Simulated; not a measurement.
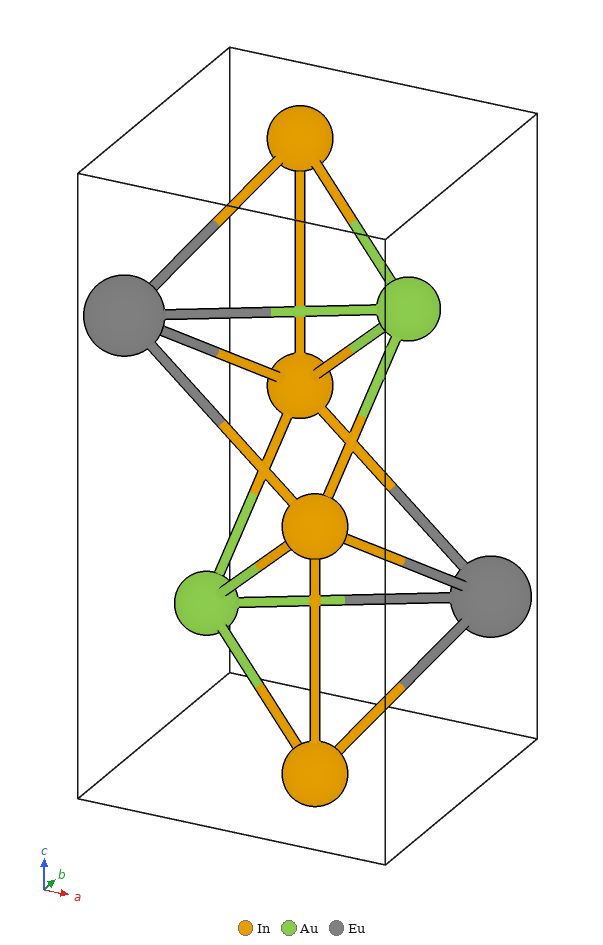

Structure drawing (ball-and-stick), viewed slightly off an axis. The cell (the run's own, in a reduced setting) is outlined; an atom on or near a face, edge or corner is repeated at each equivalent position.

```xyz
8
Lattice="-4.6405 0.0000 0.0000 2.3202 5.4797 0.0000 0.0000 0.0000 -7.4698" Properties=species:S:1:pos:R:3 pbc="T T T"
In    0.0000    3.9852   -7.0786
In   -2.3202    1.4944   -3.3437
In   -2.3202    1.4944   -0.3912
In    0.0000    3.9852   -4.1261
Au   -2.3202    3.1723   -5.6023
Au    0.0000    2.3074   -1.8674
Eu    0.0000    0.8321   -5.6023
Eu   -2.3202    4.6475   -1.8674
```

Setup: DFT, PAW plane waves, PBE; an energy cutoff of 420 eV, k-points about 0.37 Å⁻¹ apart, Methfessel-Paxton smearing of 0.18 eV, collinear spins.

Which magnetic order comes out?

Answer. In the lowest state found: ferromagnetic (within this cell). Site moments: 2 Eu +6.8 μB. The net spin moment of the whole cell is 14.0 μB, including what lies between the atoms and on sites without an arrow.

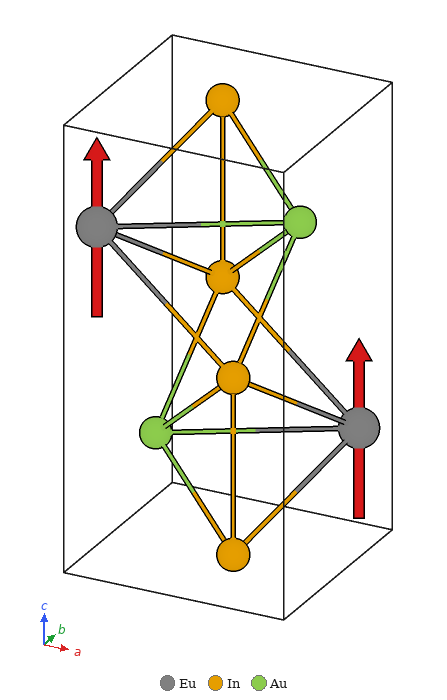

Arrows are the site magnetic moments above 0.25 μB; longer means larger, and red and blue are up and down (without spin-orbit coupling the axis itself is arbitrary).

Where the cell comes from: a structure as deposited in the Crystallography Open Database, scaled to 97.4 % of the listed volume. No relaxation was applied. It was run through an electronic-structure code as a DFT input.

Time and hardware: the run behind this (8 atoms in its input) took 2.5 min of wall time on one thread (processor not recorded). The program was a development build.
